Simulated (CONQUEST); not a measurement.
# A series of single points on CaO

System: CaO (Fm-3m, 4 atoms in the cell).
Method: Kohn-Sham DFT of a periodic cell, PBE, PseudoDojo NC PBE, no spin polarisation (CONQUEST 1.3).

The 7 runs differ only in the geometry, by an even scaling of the cell at fixed fractional positions. The structure derives from a Materials Project entry.

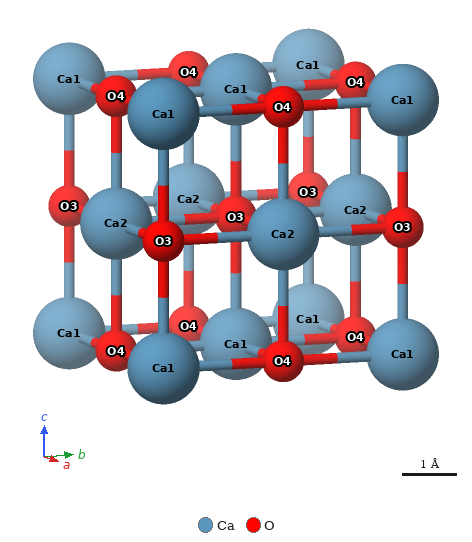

Figure 1. The structure of run 4 (ball-and-stick view of the cell 2 times as large as that of the calculation, set on its symmetry axes, seen slightly off an axis; atoms are numbered from 1 in the order of the input).

## Input of run 4
```
IO.Title CaO
IO.Coordinates coords.dat
IO.FractionalAtomicCoords T
IO.Iprint 2
IO.Iprint_init 1
General.NumberOfSpecies 2
General.PseudopotentialType hamann
AtomMove.TypeOfRun static
AtomMove.FullStress T
Grid.PointsAlongX 36
Grid.PointsAlongY 36
Grid.PointsAlongZ 60
DM.SolutionMethod diagon
Diag.MPMesh T
Diag.GammaCentred T
Diag.MPMeshX 8
Diag.MPMeshY 8
Diag.MPMeshZ 6
Diag.kT 0.00183747
minE.SCTolerance 1e-6
SC.MaxIters 100
IO.AtomChargeOutput T
%block ChemicalSpeciesLabel
1 40.080 Ca
2 16.000 O
%endblock
```

Command:
```bash
Conquest
```

Lattice vectors (Å) and fractional positions of run 4:
```
   3.399141    0.000000    0.000000
   0.000000    3.399141    0.000000
   0.000000    0.000000    4.807111
Ca  0.000000  0.000000  0.000000
Ca  0.500000  0.500000  0.500000
O   0.000000  0.000000  0.500000
O   0.500000  0.500000  0.000000
```

Run 2 has the same physical settings and fractional positions; its lattice vectors (Å) are:
```
   3.353201    0.000000    0.000000
   0.000000    3.353201    0.000000
   0.000000    0.000000    4.742142
```

## Results, with one run withheld

```csv
run,volume per atom (Å³),"free energy per atom, from the lowest run given (meV)",pressure (GPa),gap on the mesh (eV)
1,13.052,32.21,10.20,3.61
2,13.330,?,?,?
3,13.608,7.56,4.03,3.62
4,13.886,1.80,2.41,3.63
5,14.163,0.00,−0.10,3.63
6,14.441,2.08,−2.28,3.63
7,14.719,7.40,−3.99,3.63
```

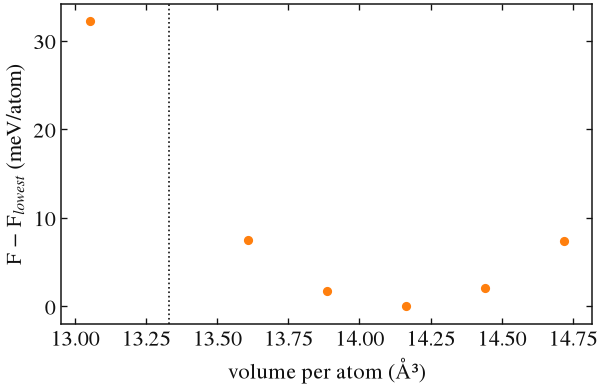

Figure 2. Free energy per atom of the runs given; the dotted line marks run 2.

What should run 2 give?

A cubic polynomial in V^(−2/3) (the Birch–Murnaghan form), fitted to the 6 runs given, misses them by at most 0.07 meV per atom. With x = V^(−2/3) − 0.17248 Å⁻², it reads F = 0.95855 + 1151.9 x + 3.6494e+05 x² − 1.4114e+06 x³ (meV per atom). At run 2 it gives 17.57 meV per atom, and the run itself gives 17.05. The slope of the fit gives a pressure −dF/dV of 7.08 GPa there, and the run prints 7.08 GPa. The fit has its minimum at 14.152 Å³ per atom, where V d²F/dV² gives 109 GPa: the bulk modulus at this level, since symmetry fixes the shape and the positions.

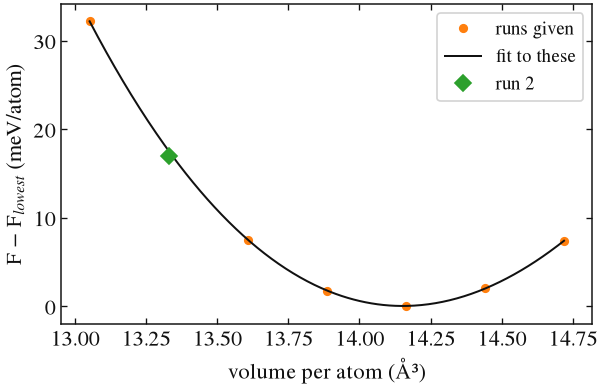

Figure 3. The fit and the withheld run.

## Some lines of the output (run 2)
```
[...]
      Using Fermi-Dirac smearing
          DFT Total Energy                 :      -110.549417114068461 Ha
          DFT Total Energy                 :      -110.623444525609628 Ha
          DFT Total Energy                 :      -110.751633435661333 Ha
          DFT Total Energy                 :      -110.749692546660924 Ha
          DFT Total Energy                 :      -110.751671798141913 Ha
          DFT Total Energy                 :      -110.751687406248394 Ha
          DFT Total Energy                 :      -110.751688686508899 Ha
          DFT Total Energy                 :      -110.751688920955118 Ha
      |* DFT total energy        =      -110.751688920955118 Ha
    force: Average pressure:      7.08091436 GPa
```

Notes: With a small basis of atomic orbitals these values can differ much from converged plane-wave results.

Timing: 7 timed runs behind this (PBE equation of state) took 3.2 to 5 min of wall time each (median 3.6 min), on one thread of Intel Xeon Platinum 8375C (Ice Lake). The hosts were shared with other jobs, which can slow a run.
